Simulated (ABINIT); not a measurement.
PtTe: geometry relaxation (part 2 of 4)

Continued. System: PtTe (P6₃/mmc, 4 atoms in the cell). Method: Kohn-Sham DFT of a periodic cell, LDA, JTH PAW LDA v2.0, no spin polarisation (ABINIT 10.8.3); cutoff 435.38 eV, 7×7×5 k-mesh, fermi-dirac of 0.05 eV. The structure derives from a Materials Project entry.

Geometry of the input (Å; fractional positions):
```
4.2629  0.0000  0.0000
-2.1314  3.6918  0.0000
0.0000  0.0000  5.6618
Pt 0.0000  0.0000  0.0000
Pt 0.0000  0.0000  0.5000
Te 0.3333  0.6667  0.2500
Te 0.6667  0.3333  0.7500
```

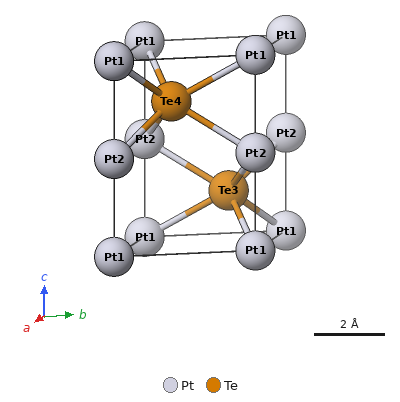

**Figure 1.** The structure as given in the input (ball-and-stick view of the cell of the calculation, seen slightly off an axis; atoms are numbered from 1 in the order of the input). An atom can appear more than once, as a periodic image.

### The program's output, continued
```
 Cartesian coordinates (xcart) [bohr]
  0.00000000000000E+00  0.00000000000000E+00  0.00000000000000E+00
  0.00000000000000E+00  0.00000000000000E+00  5.34959828515000E+00
  3.33333288799332E-11  4.65094635887256E+00  2.67479914257500E+00
  4.02783769841666E+00  2.32547317943628E+00  8.02439742772500E+00
 Reduced coordinates (xred)
  0.00000000000000E+00  0.00000000000000E+00  0.00000000000000E+00
  0.00000000000000E+00  0.00000000000000E+00  5.00000000000000E-01
  3.33333333333333E-01  6.66666666666666E-01  2.50000000000000E-01
  6.66666666666666E-01  3.33333333333333E-01  7.50000000000000E-01
 Cartesian forces (fcart) [Ha/bohr]; max,rms= 0.00000E+00 0.00000E+00 (free atoms)
 -0.00000000000000E+00 -0.00000000000000E+00 -0.00000000000000E+00
 -0.00000000000000E+00 -0.00000000000000E+00 -0.00000000000000E+00
 -0.00000000000000E+00 -0.00000000000000E+00 -0.00000000000000E+00
 -0.00000000000000E+00 -0.00000000000000E+00 -0.00000000000000E+00
 Gradient of E wrt nuclear positions in reduced coordinates (gred)
  0.00000000000000E+00 -0.00000000000000E+00  0.00000000000000E+00
  0.00000000000000E+00 -0.00000000000000E+00  0.00000000000000E+00
  0.00000000000000E+00 -0.00000000000000E+00  0.00000000000000E+00
  0.00000000000000E+00 -0.00000000000000E+00  0.00000000000000E+00
 Scale of Primitive Cell (acell) [bohr]
  8.05567539680000E+00  8.05567539670000E+00  1.06991965703000E+01
 Real space primitive translations (rprimd) [bohr]
  8.05567539680000E+00  0.00000000000000E+00  0.00000000000000E+00
 -4.02783769835000E+00  6.97641953830884E+00  0.00000000000000E+00
  0.00000000000000E+00  0.00000000000000E+00  1.06991965703000E+01
 Unitary Cell Volume (ucvol) [Bohr^3]=  6.01292399622509E+02
 Angles (23,13,12)= [degrees]
  9.00000000000000E+01  9.00000000000000E+01  1.19999999999554E+02
 Lengths [Bohr]
  8.05567539680000E+00  8.05567539680856E+00  1.06991965703000E+01
 Stress tensor in cartesian coordinates (strten) [Ha/bohr^3]
  1.87985763073415E-04 -1.78602134264331E-13  0.00000000000000E+00
 -1.78602134264331E-13  1.87985762796546E-04  0.00000000000000E+00
  0.00000000000000E+00  0.00000000000000E+00  2.62706554546084E-04
 Total energy (etotal) [Ha]= -7.12575753237415E+01

--- Iteration: ( 2/60) Internal Cycle: (1/1)
--------------------------------------------------------------------------------

---SELF-CONSISTENT-FIELD CONVERGENCE--------------------------------------------

--- !BeginCycle
iteration_state: {dtset: 1, itime: 2, icycle: 1, }
solver: {iscf: 17, nstep: 100, nline: 4, wfoptalg: 10, }
tolerances: {tolvrs: 1.00E-09, }
...

     iter   Etot(hartree)      deltaE(h)  residm     nres2
 ETOT  1  -71.264454280946    -7.126E+01 1.444E-02 9.716E-01
 ETOT  2  -71.262885266587     1.569E-03 9.698E-05 6.142E-01
 ETOT  3  -71.259196627023     3.689E-03 1.358E-04 1.334E-02
 ETOT  4  -71.259589549695    -3.929E-04 2.199E-05 1.194E-02
 ETOT  5  -71.259626963105    -3.741E-05 1.107E-05 7.710E-03
 ETOT  6  -71.259635281489    -8.318E-06 7.254E-06 6.426E-04
 ETOT  7  -71.259640531971    -5.250E-06 8.028E-06 1.039E-03
 ETOT  8  -71.259637897547     2.634E-06 5.098E-06 1.941E-04
 ETOT  9  -71.259637698054     1.995E-07 5.891E-06 3.873E-05
 ETOT 10  -71.259637740187    -4.213E-08 3.951E-06 1.324E-05
 ETOT 11  -71.259637720407     1.978E-08 4.717E-06 1.844E-06
 ETOT 12  -71.259637723661    -3.255E-09 3.213E-06 2.352E-07
 ETOT 13  -71.259637723551     1.108E-10 3.841E-06 1.277E-08
 ETOT 14  -71.259637724316    -7.658E-10 2.620E-06 1.223E-07
 ETOT 15  -71.259637724096     2.201E-10 3.137E-06 7.620E-08
 ETOT 16  -71.259637723823     2.734E-10 2.140E-06 3.949E-10

 At SCF step   16       nres2   =  3.95E-10 < tolvrs=  1.00E-09 =>converged.

 Cartesian components of stress tensor (hartree/bohr^3)
  sigma(1 1)=  1.12619353E-04  sigma(3 2)=  0.00000000E+00
  sigma(2 2)=  1.12619352E-04  sigma(3 1)=  0.00000000E+00
  sigma(3 3)=  1.78934442E-04  sigma(2 1)= -1.85022992E-13

--- !ResultsGS
iteration_state: {dtset: 1, itime: 2, icycle: 1, }
comment   : Summary of ground state results
lattice_vectors:
- [  8.0102448,   0.0000000,   0.0000000, ]
- [ -4.0051224,   6.9370755,   0.0000000, ]
- [  0.0000000,   0.0000000,  10.6148741, ]
lattice_lengths: [   8.01024,    8.01024,   10.61487, ]
lattice_angles: [ 90.000,  90.000, 120.000, ] # degrees, (23, 13, 12)
lattice_volume:   5.8984386E+02
convergence: {deltae:  2.734E-10, res2:  3.949E-10, residm:  2.140E-06, diffor: null, }
etotal    :  -7.12596377E+01
entropy   :   0.00000000E+00
fermie    :  -5.79101886E-02
cartesian_stress_tensor: # hartree/bohr^3
- [  1.12619353E-04,  -1.85022992E-13,   0.00000000E+00, ]
- [ -1.85022992E-13,   1.12619352E-04,   0.00000000E+00, ]
- [  0.00000000E+00,   0.00000000E+00,   1.78934442E-04, ]
pressure_GPa:  -3.9637E+00
xred      :
- [  0.0000E+00,   0.0000E+00,   0.0000E+00, Pt]
- [  0.0000E+00,   0.0000E+00,   5.0000E-01, Pt]
- [  3.3333E-01,   6.6667E-01,   2.5000E-01, Te]
- [  6.6667E-01,   3.3333E-01,   7.5000E-01, Te]
cartesian_forces: # hartree/bohr
- [ -0.00000000E+00,  -3.88152791E-29,  -0.00000000E+00, ]
- [ -0.00000000E+00,  -3.88152791E-29,  -0.00000000E+00, ]
- [ -6.72300356E-29,   7.76305583E-29,  -0.00000000E+00, ]
- [  6.72300356E-29,  -4.81833674E-40,  -0.00000000E+00, ]
force_length_stats: {min:   3.88152791E-29, max:   1.02695576E-28, mean:   6.18890424E-29, }
...

 Integrated electronic density in atomic spheres:
 ------------------------------------------------
 Atom  Sphere_radius  Integrated_density
    1        2.51622          8.63215827
    2        2.51622          8.63215827
    3        2.31107          3.07005663
    4        2.31107          3.07005663

---OUTPUT-----------------------------------------------------------------------

 Cartesian coordinates (xcart) [bohr]
  0.00000000000000E+00  0.00000000000000E+00  0.00000000000000E+00
  0.00000000000000E+00  0.00000000000000E+00  5.30743704913908E+00
  3.31456330583439E-11  4.62471700788329E+00  2.65371852456954E+00
  4.00512241413521E+00  2.31235850394165E+00  7.96115557370861E+00
 Reduced coordinates (xred)
  0.00000000000000E+00  0.00000000000000E+00  0.00000000000000E+00
  0.00000000000000E+00  0.00000000000000E+00  5.00000000000000E-01
  3.33333333333333E-01  6.66666666666666E-01  2.50000000000000E-01
  6.66666666666666E-01  3.33333333333333E-01  7.50000000000000E-01
 Cartesian forces (fcart) [Ha/bohr]; max,rms= 7.76306E-29 3.88153E-29 (free atoms)
 -0.00000000000000E+00 -3.88152791268382E-29 -0.00000000000000E+00
 -0.00000000000000E+00 -3.88152791268382E-29 -0.00000000000000E+00
 -6.72300355580249E-29  7.76305582541582E-29 -0.00000000000000E+00
  6.72300355580249E-29 -4.81833674361160E-40 -0.00000000000000E+00
 Gradient of E wrt nuclear positions in reduced coordinates (gred)
  0.00000000000000E+00  2.69264522315439E-28  0.00000000000000E+00
  0.00000000000000E+00  2.69264522315439E-28  0.00000000000000E+00
  5.38529044630877E-28 -8.07793566946316E-28 -0.00000000000000E+00
 -5.38529044630877E-28  2.69264522315439E-28 -0.00000000000000E+00
 Scale of Primitive Cell (acell) [bohr]
  8.01024482823728E+00  8.01024482824580E+00  1.06148740982782E+01
 Real space primitive translations (rprimd) [bohr]
  8.01024482823728E+00  0.00000000000000E+00  0.00000000000000E+00
 -4.00512241406892E+00  6.93707551182494E+00  0.00000000000000E+00
  0.00000000000000E+00  0.00000000000000E+00  1.06148740982782E+01
 Unitary Cell Volume (ucvol) [Bohr^3]=  5.89843855394769E+02
 Angles (23,13,12)= [degrees]
  9.00000000000000E+01  9.00000000000000E+01  1.19999999999554E+02
 Lengths [Bohr]
  8.01024482823728E+00  8.01024482824580E+00  1.06148740982782E+01
 Stress tensor in cartesian coordinates (strten) [Ha/bohr^3]
  1.12619352782357E-04 -1.85022992415118E-13  0.00000000000000E+00
 -1.85022992415118E-13  1.12619352495548E-04  0.00000000000000E+00
  0.00000000000000E+00  0.00000000000000E+00  1.78934441756699E-04
 Total energy (etotal) [Ha]= -7.12596377238229E+01

 Difference of energy with previous step (new-old):
           Absolute (Ha)=-2.06240E-03
           Relative     =-2.89425E-05

--- Iteration: ( 3/60) Internal Cycle: (1/1)
--------------------------------------------------------------------------------

---SELF-CONSISTENT-FIELD CONVERGENCE--------------------------------------------

--- !BeginCycle
iteration_state: {dtset: 1, itime: 3, icycle: 1, }
solver: {iscf: 17, nstep: 100, nline: 4, wfoptalg: 10, }
tolerances: {tolvrs: 1.00E-09, }
...

     iter   Etot(hartree)      deltaE(h)  residm     nres2
 ETOT  1  -71.274350504502    -7.127E+01 2.592E-01 2.813E+00
 ETOT  2  -71.269459791669     4.891E-03 2.102E-03 1.630E+00
 ETOT  3  -71.259767078328     9.693E-03 3.730E-04 3.790E-02
 ETOT  4  -71.260782622768    -1.016E-03 6.135E-05 3.176E-02
 ETOT  5  -71.260883320348    -1.007E-04 4.222E-06 1.968E-02
 ETOT  6  -71.260904784919    -2.146E-05 3.764E-06 1.517E-03
 ETOT  7  -71.260917688684    -1.290E-05 2.757E-06 2.516E-03
 ETOT  8  -71.260911367683     6.321E-06 2.561E-06 4.100E-04
 ETOT  9  -71.260910938682     4.290E-07 1.337E-06 5.113E-05
 ETOT 10  -71.260911081920    -1.432E-07 1.482E-06 1.069E-05
 ETOT 11  -71.260911066316     1.560E-08 1.073E-06 1.734E-06
 ETOT 12  -71.260911070900    -4.583E-09 1.136E-06 8.529E-08
 ETOT 13  -71.260911072286    -1.387E-09 6.689E-07 1.287E-07
 ETOT 14  -71.260911072694    -4.074E-10 6.315E-07 2.033E-07
 ETOT 15  -71.260911072123     5.708E-10 4.296E-07 7.187E-08
 ETOT 16  -71.260911071889     2.341E-10 3.991E-07 1.034E-10

 At SCF step   16       nres2   =  1.03E-10 < tolvrs=  1.00E-09 =>converged.

 Cartesian components of stress tensor (hartree/bohr^3)
  sigma(1 1)= -3.10397904E-05  sigma(3 2)=  0.00000000E+00
  sigma(2 2)= -3.10397907E-05  sigma(3 1)=  0.00000000E+00
  sigma(3 3)=  1.05249378E-05  sigma(2 1)= -1.96374628E-13

--- !ResultsGS
iteration_state: {dtset: 1, itime: 3, icycle: 1, }
comment   : Summary of ground state results
lattice_vectors:
- [  7.9380535,   0.0000000,   0.0000000, ]
- [ -3.9690267,   6.8745560,   0.0000000, ]
- [  0.0000000,   0.0000000,  10.4626683, ]
lattice_lengths: [   7.93805,    7.93805,   10.46267, ]
lattice_angles: [ 90.000,  90.000, 120.000, ] # degrees, (23, 13, 12)
lattice_volume:   5.7095402E+02
convergence: {deltae:  2.341E-10, res2:  1.034E-10, residm:  3.991E-07, diffor: null, }
etotal    :  -7.12609111E+01
entropy   :   0.00000000E+00
fermie    :  -5.10974234E-02
cartesian_stress_tensor: # hartree/bohr^3
- [ -3.10397904E-05,  -1.96374628E-13,   0.00000000E+00, ]
- [ -1.96374628E-13,  -3.10397907E-05,   0.00000000E+00, ]
- [  0.00000000E+00,   0.00000000E+00,   1.05249378E-05, ]
pressure_GPa:   5.0560E-01
xred      :
- [ -7.4248E-30,  -1.4850E-29,   0.0000E+00, Pt]
- [ -7.4248E-30,  -1.4850E-29,   5.0000E-01, Pt]
- [  3.3333E-01,   6.6667E-01,   2.5000E-01, Te]
- [  6.6667E-01,   3.3333E-01,   7.5000E-01, Te]
cartesian_forces: # hartree/bohr
- [ -0.00000000E+00,  -0.00000000E+00,  -0.00000000E+00, ]
- [ -0.00000000E+00,  -0.00000000E+00,  -0.00000000E+00, ]
- [ -0.00000000E+00,  -0.00000000E+00,  -0.00000000E+00, ]
- [ -0.00000000E+00,  -0.00000000E+00,  -0.00000000E+00, ]
force_length_stats: {min:   0.00000000E+00, max:   0.00000000E+00, mean:   0.00000000E+00, }
...

 Integrated electronic density in atomic spheres:
 ------------------------------------------------
 Atom  Sphere_radius  Integrated_density
    1        2.51622          8.67726680
    2        2.51622          8.67726680
    3        2.31107          3.08010613
    4        2.31107          3.08010613

---OUTPUT-----------------------------------------------------------------------

 Cartesian coordinates (xcart) [bohr]
  4.74451667619837E-45 -1.02083851582704E-28  0.00000000000000E+00
  4.74451667619837E-45 -1.02083851582704E-28  5.23133416228351E+00
  3.28467703707706E-11  4.58303732338087E+00  2.61566708114176E+00
  3.96902674853445E+00  2.29151866169044E+00  7.84700124342527E+00
 Reduced coordinates (xred)
 -7.42475963561287E-30 -1.48495192714101E-29  0.00000000000000E+00
 -7.42475963561287E-30 -1.48495192714101E-29  5.00000000000000E-01
  3.33333333333333E-01  6.66666666666666E-01  2.50000000000000E-01
  6.66666666666666E-01  3.33333333333333E-01  7.50000000000000E-01
 Cartesian forces (fcart) [Ha/bohr]; max,rms= 0.00000E+00 0.00000E+00 (free atoms)
 -0.00000000000000E+00 -0.00000000000000E+00 -0.00000000000000E+00
 -0.00000000000000E+00 -0.00000000000000E+00 -0.00000000000000E+00
 -0.00000000000000E+00 -0.00000000000000E+00 -0.00000000000000E+00
 -0.00000000000000E+00 -0.00000000000000E+00 -0.00000000000000E+00
 Gradient of E wrt nuclear positions in reduced coordinates (gred)
  0.00000000000000E+00 -0.00000000000000E+00  0.00000000000000E+00
  0.00000000000000E+00 -0.00000000000000E+00  0.00000000000000E+00
  0.00000000000000E+00 -0.00000000000000E+00  0.00000000000000E+00
  0.00000000000000E+00 -0.00000000000000E+00  0.00000000000000E+00
 Scale of Primitive Cell (acell) [bohr]
  7.93805349703605E+00  7.93805349704449E+00  1.04626683245670E+01
 Real space primitive translations (rprimd) [bohr]
  7.93805349703605E+00  0.00000000000000E+00  0.00000000000000E+00
 -3.96902674846876E+00  6.87455598507131E+00  0.00000000000000E+00
  0.00000000000000E+00  0.00000000000000E+00  1.04626683245670E+01
 Unitary Cell Volume (ucvol) [Bohr^3]=  5.70954016694886E+02
 Angles (23,13,12)= [degrees]
  9.00000000000000E+01  9.00000000000000E+01  1.19999999999554E+02
 Lengths [Bohr]
  7.93805349703605E+00  7.93805349704449E+00  1.04626683245670E+01
 Stress tensor in cartesian coordinates (strten) [Ha/bohr^3]
 -3.10397903750051E-05 -1.96374627808828E-13  0.00000000000000E+00
 -1.96374627808828E-13 -3.10397906794352E-05  0.00000000000000E+00
  0.00000000000000E+00  0.00000000000000E+00  1.05249378076350E-05
 Total energy (etotal) [Ha]= -7.12609110718887E+01

 Difference of energy with previous step (new-old):
           Absolute (Ha)=-1.27335E-03
           Relative     =-1.78690E-05

--- Iteration: ( 4/60) Internal Cycle: (1/1)
--------------------------------------------------------------------------------

---SELF-CONSISTENT-FIELD CONVERGENCE--------------------------------------------

--- !BeginCycle
iteration_state: {dtset: 1, itime: 4, icycle: 1, }
solver: {iscf: 17, nstep: 100, nline: 4, wfoptalg: 10, }
tolerances: {tolvrs: 1.00E-09, }
...

     iter   Etot(hartree)      deltaE(h)  residm     nres2
 ETOT  1  -71.261020927526    -7.126E+01 2.118E-06 1.892E-02
 ETOT  2  -71.260999401301     2.153E-05 1.114E-06 1.119E-02
 ETOT  3  -71.260931539407     6.786E-05 2.463E-06 2.315E-04
 ETOT  4  -71.260939914822    -8.375E-06 3.913E-07 2.705E-04
 ETOT  5  -71.260940440081    -5.253E-07 1.649E-07 1.751E-04
 ETOT  6  -71.260940492389    -5.231E-08 4.995E-08 1.193E-05
 ETOT  7  -71.260940616719    -1.243E-07 8.387E-08 2.407E-05
 ETOT  8  -71.260940546952     6.977E-08 3.558E-08 2.990E-06
 ETOT  9  -71.260940545089     1.863E-09 5.207E-08 3.079E-07
 ETOT 10  -71.260940545974    -8.846E-10 2.267E-08 1.983E-08
 ETOT 11  -71.260940546163    -1.897E-10 3.448E-08 3.664E-08
 ETOT 12  -71.260940546067     9.659E-11 1.455E-08 4.354E-09
 ETOT 13  -71.260940546076    -9.152E-12 2.144E-08 2.089E-09
 ETOT 14  -71.260940546087    -1.073E-11 8.854E-09 2.626E-09
 ETOT 15  -71.260940546080     6.580E-12 1.287E-08 1.405E-09
 ETOT 16  -71.260940546076     4.505E-12 5.387E-09 8.830E-12

 At SCF step   16       nres2   =  8.83E-12 < tolvrs=  1.00E-09 =>converged.

 Cartesian components of stress tensor (hartree/bohr^3)
  sigma(1 1)= -1.64430507E-05  sigma(3 2)=  0.00000000E+00
  sigma(2 2)= -1.64430510E-05  sigma(3 1)=  0.00000000E+00
  sigma(3 3)=  2.21850196E-05  sigma(2 1)= -1.95413353E-13
```

The LDA cell relaxation behind this (4 atoms in its input) needed 79 s of wall time on 4 MPI ranks of Arm Neoverse V2. The command was `mpirun --bind-to none -np 4 abinit run.abi > log 2>&1`. The host was shared, so the time is rough.
